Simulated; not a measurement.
# Calculations on WC

Part 1: Relaxation

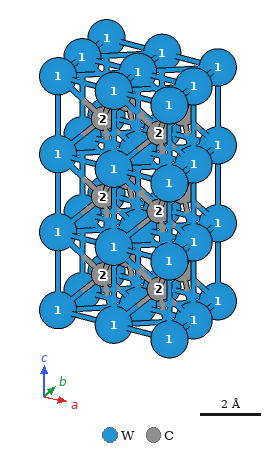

This is the input geometry for a relaxation of a crystal of WC (set up in P-6m2). A ball-and-stick model of the cell of the calculation, repeated 2 × 2 × 3 with one cell outlined, seen slightly off an axis.

Case: relaxed at 90 GPa.

Method: DFT r2SCAN, scalar-relativistic, plane waves, PAW.

The input:
```yaml
crystal:
  lattice:
    - [2.7492167661, 0.0, 0.0]
    - [-1.374608383, 2.38089156, 0.0]
    - [0.0, 0.0, 2.6992569375]
  atoms:
    - { symbol: W, position: [0.0, 0.0, 0.0] }
    - { symbol: C, position: [0.6666666667, 0.3333333333, 0.5] }
basis:
  ecutwfc: 500
kpoints:
  mp_grid: { grid: [18, 18, 16] }
hamiltonian:
  xc: r2scan
scf:
  occupations: { method: gaussian, width: 0.1 }
output:
  forces: true
  stress: true
  eigenvalues: true
relax:
  adjacent_minimum: "off"
  f_tol: 0.008
  max_steps: 50
  cell: { stress_tol: 0.08, p_target: 90.0 }
```

Launched with:
```bash
dft run input.yaml --threads 1 --pin off --max-ram 2560MiB --backend cpu --events-out ev --progress --plain --runs-dir out
```

### What does the optimiser find from here?

The energy falls by 39.8 meV per cell of the calculation in 3 accepted moves (4 points after the start). With the target pressure of 90 GPa, the enthalpy E + pV changes by −1.5 meV per cell of the calculation. All forces vanish by symmetry, so only the cell relaxes. Pressure: 93.14 GPa at the start and 90.01 GPa at the end. At 1 point the geometry stayed and the basis and grid were re-selected for the new cell (energy shift of less than 0.05 meV per cell of the calculation at most each time). No atom moves by more than 0.005 Å relative to the cell. Cell: a = b unchanged at 2.749 Å, c 2.699 → 2.711 Å (+0.4 %). Volume +0.4 %. Among the contacts that change: W1–W1 2.699 → 2.711 Å. The space group stays P-6m2 (No. 187).

History of the run:

| step | E − E(0), meV/atom | pressure, GPa | volume, Å³/atom | note |
| --- | --- | --- | --- | --- |
| 0 | 0.00 | 93.14 | 8.834 |  |
| 1 | -23.70 | 89.08 | 8.876 |  |
| 2 | -20.64 | 89.90 | 8.870 |  |
| 3 | -19.88 | 90.01 | 8.868 |  |
| 4 | -19.90 | 90.01 | 8.868 | same geometry, new basis |

Part 2: A change

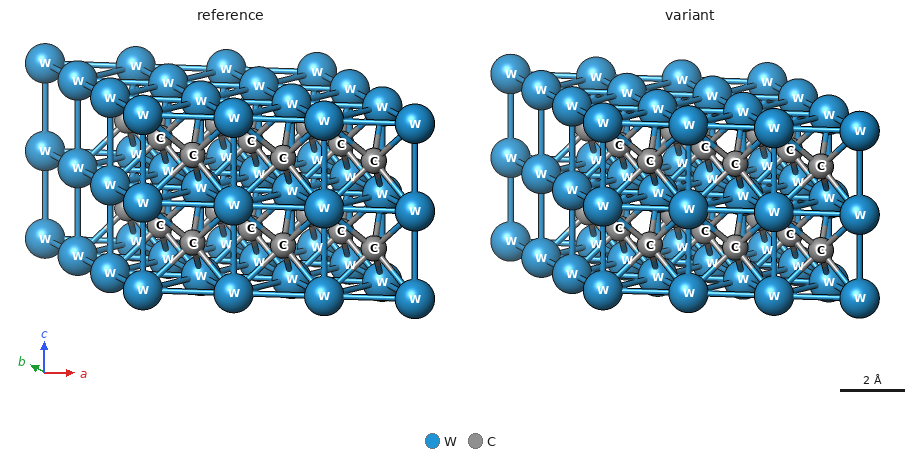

Left: a crystal of WC (set up in P-6m2). Right: the same structure after one change, at the same scale. A ball-and-stick model of the cell of the calculation, repeated 3 × 3 × 2 with one cell outlined, seen slightly off an axis.

Method: DFT r2SCAN, scalar-relativistic, plane waves, PAW. Set-up: plane-wave cutoff 500 eV; occupations gaussian; smearing width 0.1 eV; no spin polarisation. The k-mesh is chosen for each cell (18×18×14, 18×18×16).

The crystal is put under a hydrostatic pressure of 90 GPa. Cell and atoms are relaxed at that pressure.

### What does the change do?

The energy rises by 379 meV per atom. (The two runs use different k-meshes.) Pressure: 0.0 GPa before, 90.0 GPa after. The volume changes by −14.8 %, with a = b 2.912 → 2.749 Å (−5.6 %), c 2.836 → 2.711 Å (−4.4 %). The atoms keep their places relative to the cell (all moves are under 0.005 Å). Some distances before and after: W–W 2.912 → 2.749 Å, W–W 2.836 → 2.711 Å, C–W 2.199 → 2.087 Å. The space group stays P-6m2 (No. 187).

Part 3: Series

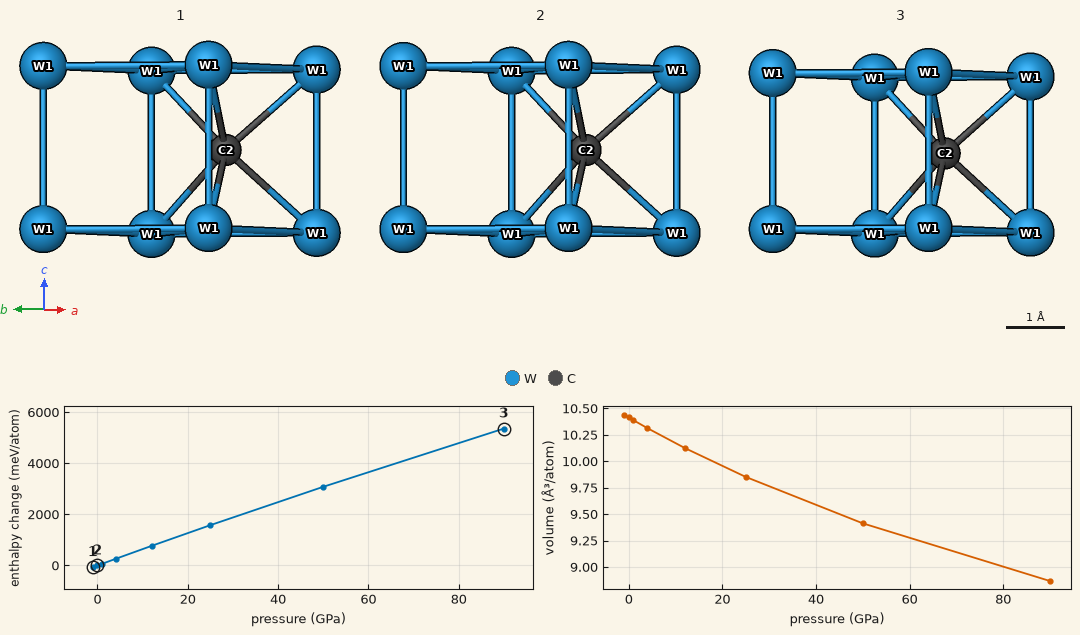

Members of a series of calculations on a crystal of WC (set up in P-6m2), marked on the first curve. A ball-and-stick model of the cell of the calculation, seen from a free direction.

These are results of an electronic-structure code, DFT r2SCAN, scalar-relativistic, plane waves, PAW, not measurements. Settings: plane-wave cutoff 500 eV; occupations gaussian; smearing width 0.1 eV; no spin polarisation. The k-mesh is chosen for each cell (18×18×14, 18×18×16).

Describe the series.

The structure is relaxed at several pressures. 1 (pressure −1.0 GPa): enthalpy change −65.1 meV/atom, volume 10.44 Å³ per atom. 2 (pressure 0.0 GPa): enthalpy change 0.0 meV/atom, volume 10.41 Å³ per atom. 3 (pressure 90.0 GPa): enthalpy change 5360 meV/atom, volume 8.87 Å³ per atom. The rest compares 1 with 3. Cell: a = b 2.915 → 2.749 Å (−5.7 %), c 2.838 → 2.711 Å (−4.5 %). Volume −15.1 %. Some distances before and after: W–W 2.915 → 2.749 Å, W–W 2.838 → 2.711 Å, C–W 2.201 → 2.087 Å.

Run times: 8 of the runs behind this (inputs of 2 atoms) took 71 s to 1.9 min of wall time each (median 84 s), on one thread of Intel Xeon Platinum 8259CL (Skylake/Cascade Lake). For example: r2SCAN cell relaxation, 85 s. The hosts were shared, so the times are rough. The program was a development build.
